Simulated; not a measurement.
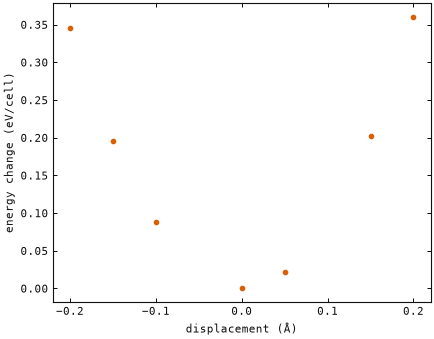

Plotted: energy change against displacement for AlN, space group P6_3mc (No. 186).

Structure:
```yaml
crystal:
  lattice:
    - [3.10667, 0.00000, 0.00000]
    - [-1.55333, 2.69045, 0.00000]
    - [0.00000, 0.00000, 4.97840]
  atoms:
    - { symbol: Al, position: [0.33333, 0.66667, 0.00169] }
    - { symbol: Al, position: [0.66667, 0.33333, 0.50169] }
    - { symbol: N, position: [0.33333, 0.66667, 0.38331] }
    - { symbol: N, position: [0.66667, 0.33333, 0.88331] }
```

Method: one atom of a crystal moved along a line, all else fixed, by plane-wave density functional theory with PAW datasets, free energies less that of the undisturbed cell, pressure positive in compression; scalar-relativistic. Level: r2SCAN, no spin polarisation.

wave cutoff 500 eV; k mesh 12×12×6; occupations Gaussian; smearing width 0.05 eV; k shift (0, 0, 0) (mesh steps); start relaxed; moved atom 3; direction (0.5774, 0.5774, 0.5774) (Cartesian unit vector).

From this curve and the settings, what does the calculation give for the force along the direction (sum over moved atoms), pressure and gap on the k mesh at the same points?

The force along the direction (sum over moved atoms) falls from 3.39 eV/Å at displacement −0.20 Å to −3.62 eV/Å at 0.20 Å, and changes sign near 0.00 Å. The pressure goes from 2.859 GPa at displacement −0.20 Å to 2.618 GPa at 0.20 Å, not monotonically, with a low of 0.014 GPa at 0.00 Å. The gap on the k mesh stays open and runs from 4.739 eV at displacement −0.20 Å to 4.573 eV at 0.20 Å, with its largest value, 4.904 eV, at −0.10 Å.

```csv
displacement (Å),force along the direction (sum over moved atoms) (eV/Å),pressure (GPa),gap on the k mesh (eV)
-0.20,3.39,2.859,4.739
-0.15,2.58,1.664,4.842
-0.10,1.74,0.784,4.904
0.00,0.00,0.014,4.880
0.05,-0.89,0.140,4.824
0.15,-2.71,1.441,4.668
0.20,-3.62,2.618,4.573
```

Cost: 7 of the runs behind this (r2SCAN single point; inputs of 4 atoms) needed 6.3 to 42 s of wall time each (median 34 s), on 1 to 2 threads of Arm Neoverse V2 or Intel Xeon Platinum 8375C (Ice Lake). Launch command of the longest: `dft run input.yaml --threads 1 --pin off --max-ram 2560MiB --backend cpu --events-out ev --progress --plain --runs-dir out`. The hosts were shared, so the times are rough. The program was a development build.
